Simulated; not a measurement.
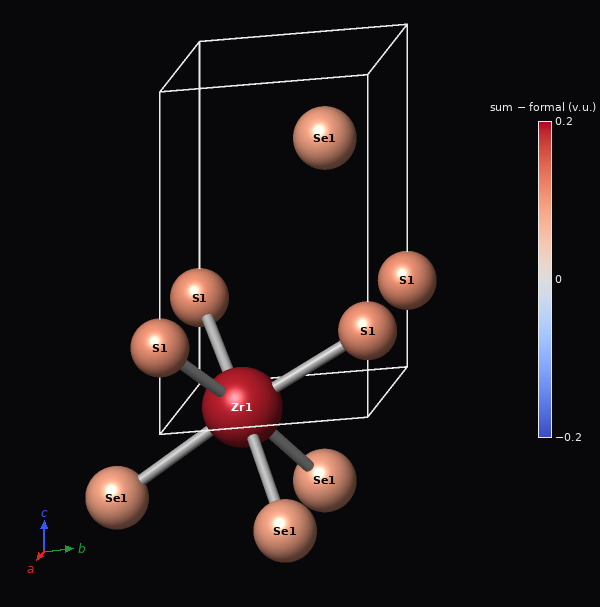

Atoms of ZrSeS (P3m1, No. 156) coloured by their computed bond-valence sum less the size of their formal valence (view slightly off an axis).

Bond valence s = exp((R0 − d)/b), R0 fitted to published crystal structures with b = 0.37 Å; R0 in Å: Zr4+–S 2.417; Zr4+–Se 2.553.

The cell is taken from the end point of a relaxation with the program, DFT PBE+D3(BJ), scalar-relativistic, plane waves, PAW.

```
CELL_PARAMETERS angstrom
3.68655 0.00000 0.00000
-1.84328 3.19265 0.00000
0.00000 0.00000 5.88600
ATOMIC_POSITIONS crystal
Zr 0.66667 0.33333 0.01358
Se 0.33333 0.66667 0.73387
S 0.00000 0.00000 0.25255
```

Site labels: Zr1 at 0.667, 0.333, 0.014; Se1 at 0.333, 0.667, 0.734; S1 at 0.000, 0.000, 0.253.

Which site departs most from its formal valence?

Answer. Zr1, whose sum is 4.19 against 4: it is overbonded, its bonds being short for the ion.

Give the sums of all sites.

Answer.
| site | x, y, z | formal valence | bond-valence sum | difference |
| --- | --- | --- | --- | --- |
| Zr1 | 0.667, 0.333, 0.014 | +4 | 4.19 | 0.19 |
| Se1 | 0.333, 0.667, 0.734 | −2 | 2.09 | 0.09 |
| S1 | 0.000, 0.000, 0.253 | −2 | 2.10 | 0.10 |

Is the structure strained by this measure?

Answer. The global instability index (root mean square of the differences over all atoms) is 0.13 v.u.: moderate strain, common in real structures. Cells relaxed with PBE tend to have slightly long bonds, which would lower such sums; a cell held at other lengths needn't follow.

Time and hardware: the PBE+D3(BJ) cell relaxation behind this (3 atoms in its input) took 32 s on one thread of Arm Neoverse V1, with a peak memory of 0.46 GiB. Command: `dft run input.yaml --threads 1 --pin off --max-ram 2048MiB --backend cpu --events-out ev --progress --plain --runs-dir out`. The host was shared, so the time is rough. The program was a development build.
